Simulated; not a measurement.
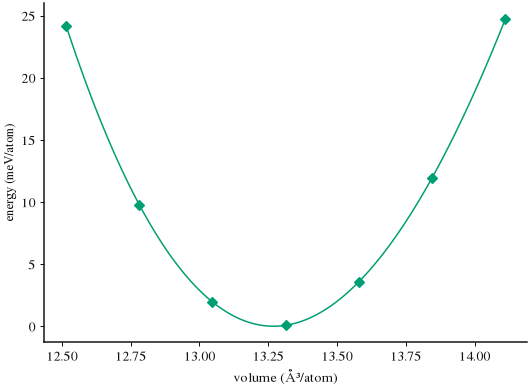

Plotted: energy against volume for TiCo, space group Pm-3m (No. 221).

Starting cell:
```yaml
crystal:
  lattice:
    - [2.98611, 0.00000, 0.00000]
    - [0.00000, 2.98611, 0.00000]
    - [0.00000, 0.00000, 2.98611]
  atoms:
    - { symbol: Co, position: [0.50000, 0.50000, 0.50000] }
    - { symbol: Ti, position: [0.00000, 0.00000, 0.00000] }
```

How it was computed, with an electronic-structure code: plane-wave DFT, collinear spins; energies at scaled volumes of the given cell, shape and fractions fixed, counted from the fit's minimum, third-order Birch-Murnaghan fit. Level: PBE, collinear spin.

k mesh 9×9×9; occupations Fermi–Dirac; smearing width 0.05 eV; potentials built-in PAW; wave cutoff 420 eV; density cutoff 1680 eV.

This calculation gives: equilibrium volume 13.27 Å³/atom and bulk modulus 164 GPa.

Now the level changes from PBE to r2SCAN. The second calculation uses wave cutoff 500.0 eV. How do these quantities change?

The equilibrium volume rises from 13.27 to 13.35 Å³/atom (+0.6 %) and the bulk modulus falls from 164 to 157 GPa (−4.3 %).

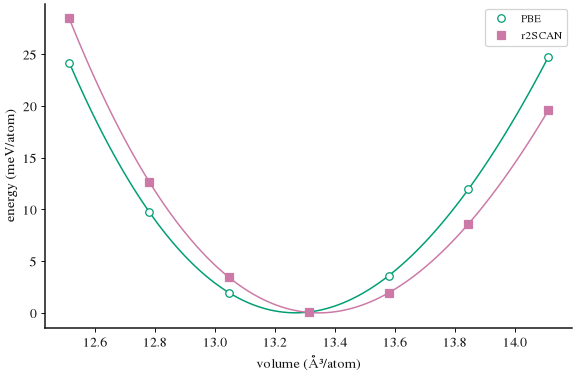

The two results together.

For r2SCAN, limits of the calculation: state may lie high.

V0 and the bulk modulus come from third-order Birch–Murnaghan fits.

Wall time of the runs with 2 atoms in the input: PBE single point (7 runs), 2.4 to 2.6 s each; r2SCAN single point (7 runs), 5.9 to 6.6 s each; PBE equation of state, 17 s; r2SCAN equation of state, 43 s. They ran on 2 threads of Arm Neoverse V2. Each time covers all that its run computed. The hosts were shared, so the times are rough. The program was a development build.
